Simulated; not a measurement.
# Ta2O5: what the fields show

```
Ta O
1.0
     3.66999    0.00000    0.00000
     0.00000    0.00000    6.43348
     0.00000   -3.85909    0.00000
Ta O
2 5
Direct
  0.50000 0.50000 0.00129
  0.00000 0.00000 0.00114
  0.50000 0.50000 0.48834
  0.00000 0.67925 0.99050
  0.00000 0.00000 0.49921
  0.50000 0.00000 0.00398
  0.00000 0.32075 0.99050
```

Space group Pmm2; a cell that goes back to a database of computed crystals (as listed there, or changed since), not necessarily the ambient phase.

Computed with DFT PBEsol, scalar-relativistic, plane waves, PAW.

The density is the valence pseudo-density of a PAW calculation; it isn't the true density close to the nuclei.

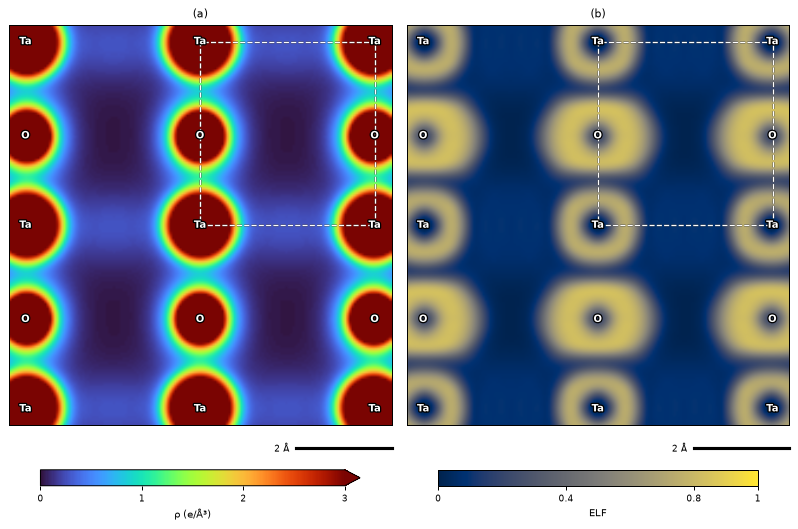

Figure 1. (a) valence pseudo-density; (b) electron localisation function on the (010) plane of the conventional cell.

### What does the map show?

- The section cuts through Ta and O sites.
- Ta–O (1.88 Å): ρ is about 1.2 e/Å³ halfway; the ELF peaks at about 0.80 in the valence shell of O, 0.5 Å from its nucleus, and drops to about 0.25 between the two atoms (no localised pair shows between them).
- Ta–O (1.98 Å): the density is about 0.91 e/Å³ at the midpoint; the ELF peaks at about 0.85 in the valence shell of O, 0.6 Å from its nucleus, and drops to about 0.20 between the two atoms (no localised pair shows between them).
- Between the atoms the lowest density in this plane is 0.02 e/Å³.
- The features right at Ta lie inside the PAW spheres, where the map follows smoothed inner orbitals and isn't to be read closely.

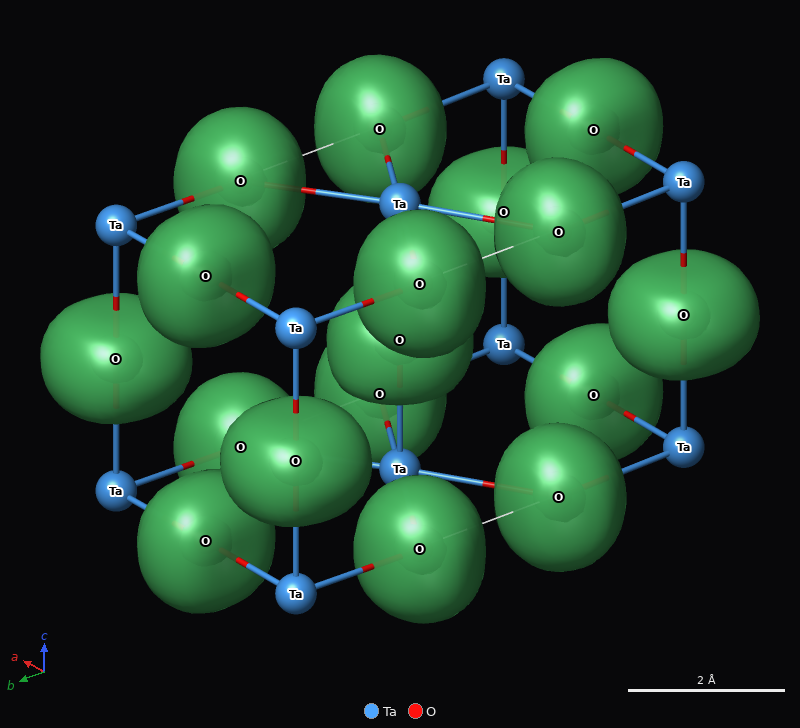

Figure 2. Isosurface of the electron localisation function at 0.65 (green), seen at an oblique angle. Core shells and regions of very low density are left out. Sticks mark near contacts.

### Describe the localisation domains.

The surface consists of five regions wrapped around O (the valence shell of each), counted in one cell of 7 atoms. Regions shared between cells count once. Along the contacts the grid gives the following. Ta–O (1.84 Å): the ELF peaks at about 0.85 in the valence shell of O, 0.5 Å from its nucleus, and drops to about 0.25 between the two atoms: no localised pair shows between them.

### Does the calculation give a band gap?

It is gapped, with a Kohn–Sham gap of 0.38 eV at the computed k-points, an upper bound to the gap of this method.

Time and hardware: the PBEsol single point behind this (7 atoms in its input) took 29 s on 2 threads of Intel Xeon Platinum 8259CL (Skylake/Cascade Lake), with a peak memory of 0.62 GiB. Command: `dft run input.yaml --threads 2 --pin off --max-ram 5120MiB --backend cpu --events-out ev --progress --plain --runs-dir out`. The host was shared, and the program was a development build.
